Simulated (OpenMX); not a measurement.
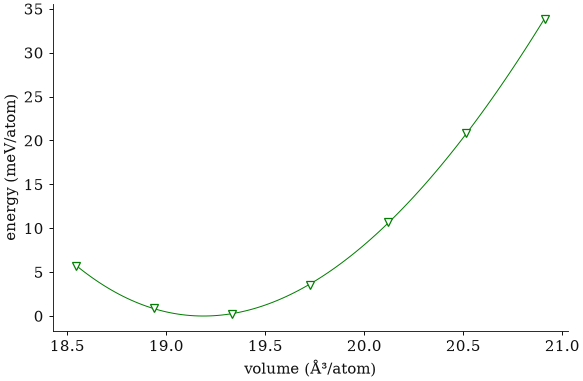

Plotted: energy against volume.

Calculation (OpenMX 3.8.5): DFT in numerical atomic orbitals with pseudopotentials, no spin polarisation; energies at scaled volumes of the given cell, shape and fractions fixed, counted from the fit's minimum, third-order Birch-Murnaghan fit. Level: LDA.

For which of these solids was it computed?
A. HfS₂, P-3m1 (No. 164)
B. ZnS, F-43m (No. 216)
C. Br, Cmce (No. 64)

Answer. B, ZnS: energy from 0.27 meV/atom to 33.87 meV/atom, V0 19.19 Å³/atom, B0 81 GPa. The others give: HfS₂, energy from 0.05 meV/atom to 62.86 meV/atom, V0 22.29 Å³/atom, B0 104 GPa; Br, energy from 0.18 meV/atom to 25.30 meV/atom, V0 32.87 Å³/atom, B0 32.6 GPa.

For Br, limits of the calculation: shape and atomic fractions are frozen while scaling, which makes layered, chain and framework solids too stiff.

For HfS₂, limits of the calculation: shape and atomic fractions are frozen while scaling, which makes layered, chain and framework solids too stiff.

Cost: 21 of the runs behind this (LDA single point; inputs of 2 to 4 atoms) needed 61 s to 4.4 min of wall time each (median 1.7 min), on one thread of various AMD EPYC and Arm Neoverse processors. Launch command of the longest: `openmx HfS2.dat -nt 1 > HfS2.std`. The hosts were shared with other jobs, which can slow a run.
